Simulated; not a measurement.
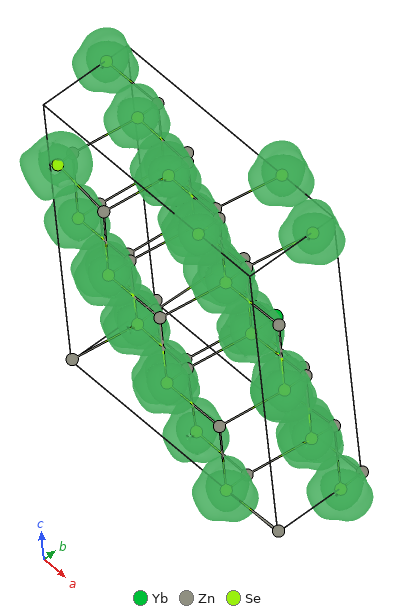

*YbZn15Se16 (cell with a defect). Isosurface of the ELF at 0.75 (green), seen slightly off an axis. Only the valence region is drawn (cores and ρ < 0.01 e/Å³ removed). Sticks mark near contacts.*

Computed without spin polarisation; Hubbard U of 6 eV on Yb f only.

Method: DFT PBE+U, scalar-relativistic, plane waves, PAW.

### What do the ELF domains correspond to?

At this value the surface marks out 16 regions wrapped around Se (the valence shell of each), counted in one cell of 32 atoms. Regions shared between cells count once. Along the contacts the grid gives the following. Zn–Se (2.45 Å): the ELF is about 0.55 at the midpoint. Yb–Se (2.76 Å): the ELF is about 0.30 at the midpoint.

### Metal or insulator at this level of theory?

It is gapped, with a Kohn–Sham gap of 2.8 eV at the computed k-points, an upper bound to the gap of this method.

The PBE+U relaxation behind this (32 atoms in its input) took 66 s of wall time on 8 threads of Arm Neoverse V2, with a peak memory of 2.5 GiB. The host was shared with other jobs. The program was a development build.
